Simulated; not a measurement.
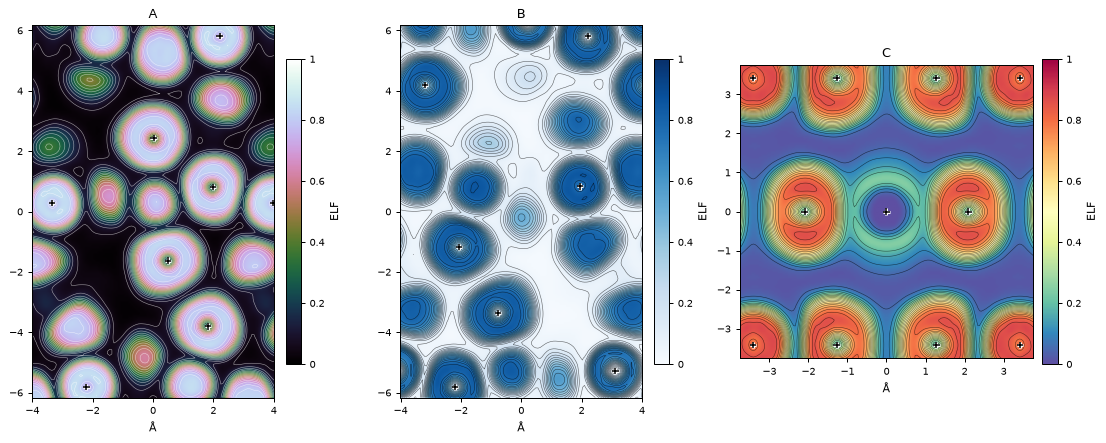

The electron localisation function of 3 systems, each on a plane through atoms (crosses mark nuclei in the plane).

Computed with DFT PBE, scalar-relativistic, plane waves, PAW.

System 1: HfO2, the (110) plane of the calculation cell. Space group P2₁/c; a cell that goes back to a database of computed crystals (as listed there, or changed since), not necessarily the ambient phase.

```
Hf O
1.0
     4.26782    0.00000    5.27156
    -5.16092    5.21212    0.00534
    -5.16092   -5.21212    0.00534
Hf O
8 16
Direct
  0.70837 0.94485 0.48779
  0.70837 0.44485 0.98779
  0.79163 0.01221 0.05515
  0.79163 0.51221 0.55515
  0.29163 0.55515 0.01221
  0.29163 0.05515 0.51221
  0.20837 0.48779 0.44485
  0.20837 0.98779 0.94485
  0.97665 0.13513 0.39234
  0.97665 0.63513 0.89234
  0.52335 0.60766 0.36487
  0.52335 0.10766 0.86487
  0.02335 0.36487 0.10766
  0.02335 0.86487 0.60766
  0.47665 0.89234 0.13513
  0.47665 0.39234 0.63513
  0.34842 0.80497 0.47632
  0.34842 0.30497 0.97632
  0.15158 0.52368 0.69503
  0.15158 0.02368 0.19503
  0.65158 0.69503 0.02368
  0.65158 0.19503 0.52368
  0.84842 0.97632 0.80497
  0.84842 0.47632 0.30497
```

System 2: Hf7ScO16 (cell charge −1, with a compensating background) (cell with a defect), the (101) plane of the calculation cell. 

```
Sc Hf O
1.0
     4.26782    0.00000    5.27156
    -5.16092    5.21212    0.00534
    -5.16092   -5.21212    0.00534
Sc Hf O
1 7 16
Direct
  0.70578 0.94805 0.48872
  0.70871 0.44413 0.98793
  0.79284 0.01201 0.05652
  0.79029 0.51405 0.55485
  0.29430 0.55855 0.01574
  0.29210 0.05403 0.51114
  0.21045 0.48827 0.44598
  0.20429 0.98768 0.93988
  0.98147 0.13628 0.39060
  0.97558 0.63426 0.89325
  0.51901 0.60109 0.36197
  0.52609 0.11085 0.86480
  0.02289 0.36566 0.10666
  0.02919 0.86229 0.61005
  0.47302 0.89112 0.12681
  0.47792 0.39622 0.64017
  0.34318 0.80260 0.47461
  0.34899 0.30571 0.97661
  0.15314 0.52392 0.69685
  0.15166 0.02066 0.19364
  0.65416 0.69451 0.02687
  0.64924 0.19893 0.52432
  0.84867 0.97554 0.80727
  0.84703 0.47358 0.30478
```

System 3: LuSn7O16 (cell charge −1, with a compensating background) (cell with a defect), the (001) plane of the calculation cell. 

```
Lu Sn O
1.0
    -4.82719    4.82719    0.00000
    -4.82719   -4.82719    0.00000
     4.82719    0.00000    6.47630
Lu Sn O
1 7 16
Cartesian
  -2.4136 2.4136 1.6191
  -2.4136 2.4136 4.8580
  -2.4136 -2.4136 1.6191
  -2.4136 -2.4136 4.8565
  0.0000 0.0000 0.0205
  0.0000 0.0000 3.2177
  0.0000 0.0000 6.4431
  -4.8272 0.0000 3.2713
  -3.9233 3.9233 1.6191
  0.9394 -0.9394 4.8226
  -3.8973 -0.9299 1.6191
  -3.8878 -0.9394 4.8919
  -0.9038 0.9038 1.6191
  -0.9394 0.9394 4.8226
  -5.7571 0.9299 1.6191
  -0.9394 -3.8878 4.8919
  1.4429 1.4428 6.3873
  -3.3844 1.4428 3.3272
  -3.3414 -3.3415 0.0087
  -3.3415 -3.3414 3.2294
  -1.4428 -1.4428 6.3873
  -1.4429 3.3843 3.3272
  -1.4857 -1.4858 0.0087
  -1.4858 -1.4857 3.2294
```

Which map belongs to which system?

Answer. Panel A is system 1, HfO2: the plane holds Hf and O. Hf–O (2.07 Å): the ELF peaks at about 0.85 in the valence shell of O, 0.6 Å from its nucleus, and drops to about 0.20 between the two atoms; no localised pair shows between them. Panel B is system 2, Hf7ScO16: the plane holds Sc, Hf and O. Panel C is system 3, LuSn7O16: the plane holds Lu, Sn and O. Lu–O (2.14 Å): the ELF peaks at about 0.85 in the valence shell of O, 0.6 Å from its nucleus, and drops to about 0.15 between the two atoms (no shared electron pair shows on this line).

Wall times with 24 atoms in the input: PBE single point, 3.6 s; PBE relaxation (2 runs), 25 to 31 s each. They ran on 8 threads of Arm Neoverse V1. Launch command: `dft run input.yaml --threads 8 --pin off --max-ram 16384MiB --backend cpu --events-out ev --progress --plain --runs-dir out`. The times give a sense of scale, and aren't a controlled comparison. The hosts were shared with other jobs. The program was a development build.
